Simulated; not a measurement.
**AlNi: density, localisation and related maps**

Input

```
crystal:
  lattice:
    - [1.938694, -1.95319015, 0.0]
    - [1.938694, 1.95319015, 0.0]
    - [0.0, 0.0, 3.0994300413]
  atoms:
    - { symbol: Ni, position: [0.5, 0.5, 0.5], spin: 1.5 }
    - { symbol: Al, position: [0.0, 0.0, 0.0] }
hamiltonian:
  xc: pbesol
  pseudopotentials: { kind: paw }
magnetization:
  spin_polarized: true
  initial_magnetization: 1.5
  spin_locking: { lock_magnetization: hard }
kpoints:
  mp_grid: { grid: [8, 8, 7] }
scf:
  occupations: { method: fermi_dirac, width: 0.05 }
  lower_state_search: "off"
output:
  forces: true
  stress: true
  eigenvalues: true
  write_density: true
  write_potential: true
  elf: true
  volumetric_format: npy
```

Run with:

```sh
dft run input.yaml --threads 2 --pin off --max-ram 5632MiB --backend cpu --events-out ev --progress --plain --runs-dir out
```

Below, planes, directions and counts refer to the conventional cell (a = 3.88 Å, b = 3.91 Å, c = 3.10 Å, α = 90.00°, β = 90.00°, γ = 90.00°).

Space group Cmmm; a cell that goes back to a database of computed crystals (as listed there, or changed since), not necessarily the ambient phase; computed pressure about 11 GPa in this cell; spin-polarised.

Computed with an electronic-structure code, Kohn-Sham DFT of a periodic cell, PBEsol, built-in PAW.

The density is the valence pseudo-density of a PAW calculation; it isn't the true density close to the nuclei.

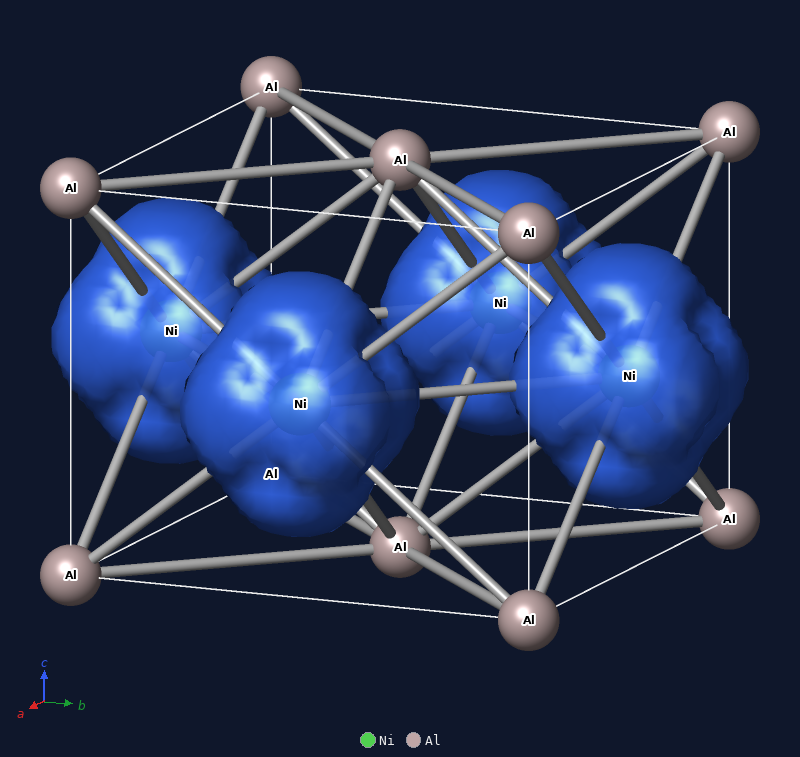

Figure 1. Isosurface of the spin density at +0.05 e/Å³ (blue), seen slightly off an axis. Sticks mark near contacts.

Q: Describe the spin distribution.

A: The largest spin moments sit on Ni: +1.0 μB (×2) in one cell of 4 atoms, with smaller moments on Al (up to +0.17 μB): parallel main moments, as they must be, since the calculation's own cell holds one magnetic site. The cell of the calculation (2 atoms) carries 1.5 μB of net spin moment.

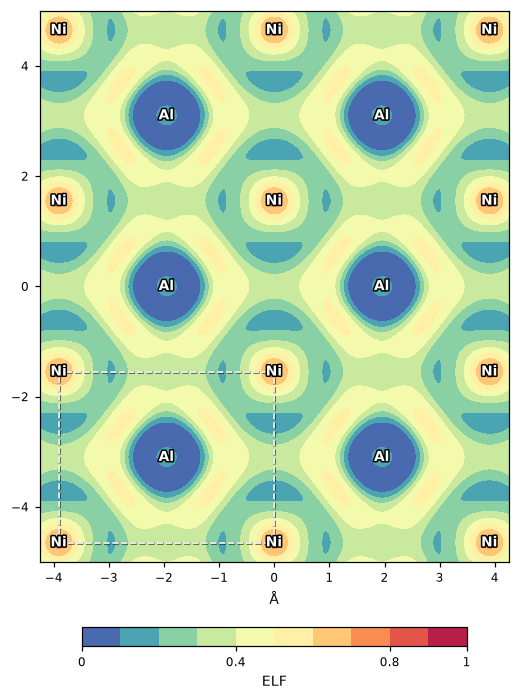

Figure 2. ELF on the (100) plane of the conventional cell.

Q: What does the map show?

A:
- The plane passes through Ni and Al nuclei.
- Al–Ni (2.49 Å): the ELF is about 0.40 at the midpoint.
- The features right at Ni lie inside the PAW spheres, where the map follows smoothed inner orbitals and isn't to be read closely.

Q: Does the calculation make it a metal, or give it a gap?

A: It is metallic or semimetallic at this level of theory: no gap opens.

Cost: the PBEsol single point behind this (2 atoms in its input) took 10 s on 2 threads of AMD EPYC (Zen 3), with a peak memory of 0.35 GiB. The host was shared, so the time is rough. The program was a development build.
